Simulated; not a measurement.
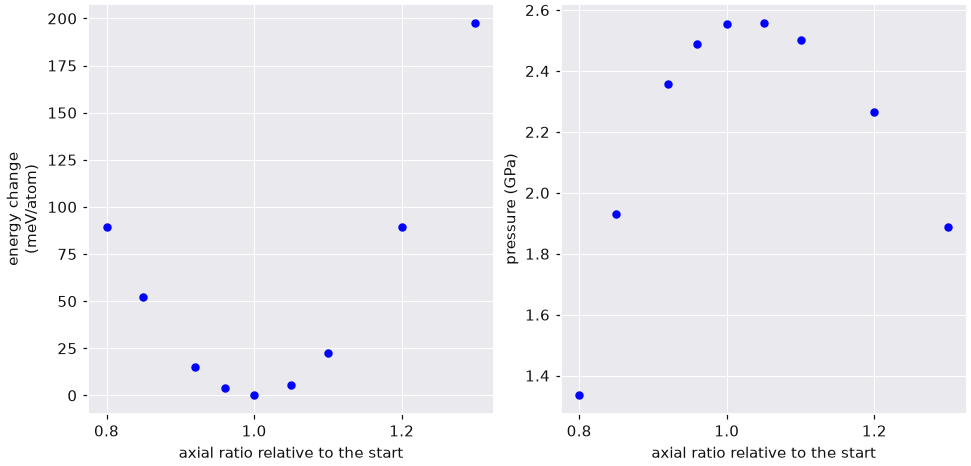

The figure shows the energy change and pressure against relative axial ratio for Bi₂Se₃, space group R-3m (No. 166).

Cell as given: a = 9.840 Å, b = 9.840 Å, c = 9.840 Å, α = 24.30°, β = 24.30°, γ = 24.30°; 5 atoms.

Method: deformation of a crystal at fixed volume, lengths along the axis scaled against those across it, fractional coordinates fixed, by plane-wave density functional theory with PAW datasets, free energies less that of the undisturbed cell, pressure positive in compression; scalar-relativistic. Level: PBE, no spin polarisation.

- wave cutoff: 420 eV
- k mesh: 12×12×12
- occupations: Gaussian
- smearing width: 0.03 eV
- k shift: (0, 0, 0) (mesh steps)
- start: as given
- path: axial
- axis direction: (0, 0, 1) (Cartesian unit vector)

Give the values behind the plot as a table.

| axial ratio relative to the start | energy change (meV/atom) | pressure (GPa) |
| --- | --- | --- |
| 0.80 | 89 | 1.335 |
| 0.85 | 52 | 1.932 |
| 0.92 | 15 | 2.358 |
| 0.96 | 4 | 2.489 |
| 1.00 | 0 | 2.553 |
| 1.05 | 5 | 2.559 |
| 1.10 | 22 | 2.501 |
| 1.20 | 90 | 2.264 |
| 1.30 | 198 | 1.888 |

Limits of the calculation: gap closes along the scan on a mesh chosen for the insulator; narrow smearing for a metal; reference crystal is not relaxed; the atomic fractions, and in a volume scan the shape, are frozen while scaling, which makes layered, chain and framework solids too stiff.

Time and hardware: 7 of the runs behind this (PBE single point; inputs of 5 atoms) took 30 to 36 s of wall time each (median 32 s), on one thread of Intel Xeon 6975P-C (Granite Rapids). Launch command: `dft run input.yaml --threads 1 --pin off --max-ram 2560MiB --backend cpu --events-out ev --progress --plain --runs-dir out`. The hosts were shared, and the program was a development build.
